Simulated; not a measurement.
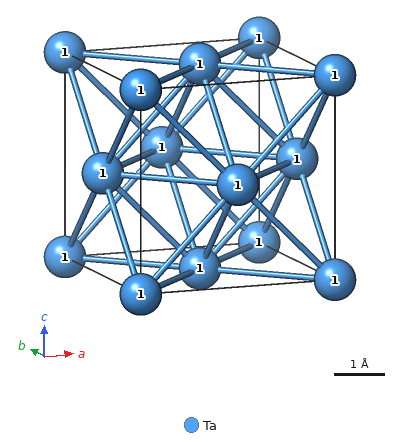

*The structure as given in the input (ball-and-stick view of the cell 4 times as large as that of the calculation, set on its symmetry axes, seen slightly off an axis; atoms are numbered from 1 in the order of the input).*

Near neighbours in the crystal (not all of them lie inside the picture): Ta has 12 Ta at 2.99 Å.

# Single-point calculation of Ta

Ta (Fm-3m, 1 atom in the cell), computed with DFT, PBE, plane waves, norm-conserving potentials.

The structure derives from an entry of the Crystallography Open Database. The run did not end well. Figures and captions count atoms from 1; the log counts them from 0 in places.

### The input
```yaml
crystal:
  lattice:
    - [0.0, 2.1115096338, 2.1115096338]
    - [2.1115096338, 0.0, 2.1115096338]
    - [2.1115096338, 2.1115096338, 0.0]
  atoms:
    - { symbol: Ta, position: [0.0, 0.0, 0.0] }
  symmetry: { detect: false }
kpoints:
  mp_grid: { grid: [18, 18, 18] }
hamiltonian:
  xc: pbe
  pseudopotentials: { kind: nc, accuracy: standard }
scf:
  occupations: { method: gaussian, width: 0.1 }
output:
  forces: true
  eigenvalues: true
  stress: true
```

Hardware: 1 thread of Intel Xeon @ 2.50GHz (Skylake/Cascade Lake), 64 GiB of memory available, shared host.

Run as:
```bash
dft run input.yaml --threads 1 --pin off --max-ram 3072MiB --backend cpu --events-out ev --progress --plain --runs-dir out
```

### The program's output
```
Engine: dft, x86_64-unknown-linux-gnu
Pseudopotentials: kind: nc
Pseudopotential: Ta, nc, valence charge 13, recommended cutoff 789.130201 eV (normal), Ta.nc.paw (PseudoDojo's, or run here from an input of PseudoDojo's; its table is named by hamiltonian.pseudopotentials.accuracy)
Functional definition: PBE
  parameter kappa = 0.804
  parameter beta = 0.06672455060314922
  exchange = pbe_x(kappa = kappa, mu = beta*pi^2/3)
  correlation = pbe_c(beta = beta)
Crystal: 1 atoms, lattice volume = 18.828 Å³
Basis set: ecut = 789.130201 eV, 941 PW (Γ), exchange–correlation on 60×60×60 points (8 copies of the dense FFT grid, shifted against one another)
Bands: 11, of which v1, the nominal top of the filled ones, is band 7 counted from 1 (6 counted from 0)
Symmetry: 1 space group operations
k-points: 2920 of 5832 (time reversal used)
Non-local potential: Ta, projectors of the file, l = 0: 2, l = 1: 2, l = 2: 2, l = 3: 2
Initial density: superposition of atomic densities (chi_scale 0.1, normalization cell)
Initial wavefunctions: pseudopotential atomic-orbital guess
Functional: x = pbe(κ = 0.804, μ = 0.2195149727645171), c = pbe(β = 0.06672455060314922)
SCF iter   1: F=—  HF=-1771.462990 eV  |F-HF|=—  |Δ(HF+E_count)|=         —  Δρ=4.66e-2  dr2=4.16e-1  ethr=3.10e-3  ⟨swp⟩=6.0  Hψ=223431  notcnv=0
preconditioner: auto → none  [metal: Δε(μ)=0.023 eV  Ē_g=7.998 eV  σ=0.100 eV  W_gap=0.13  n_scr=0 (ndim 8)  ℏωp=19.1 eV  f_vac=0.000  D(μ)=1.16/eV (n_scr^D=14)]
```

### Outcome

- outcome: stopped at the time limit
- space group (tolerance 0.01 Å): Fm-3m (225)
- wall time: 55 s
- peak memory: 1.4 GiB

### What went wrong

Settings noted for this run: crystal.symmetry set to {"detect": false}; hamiltonian.pseudopotentials set to {"kind": "nc", "accuracy": "standard"}; basis.ecutwfc removed. The run was cut off by its time limit, so the output is incomplete.
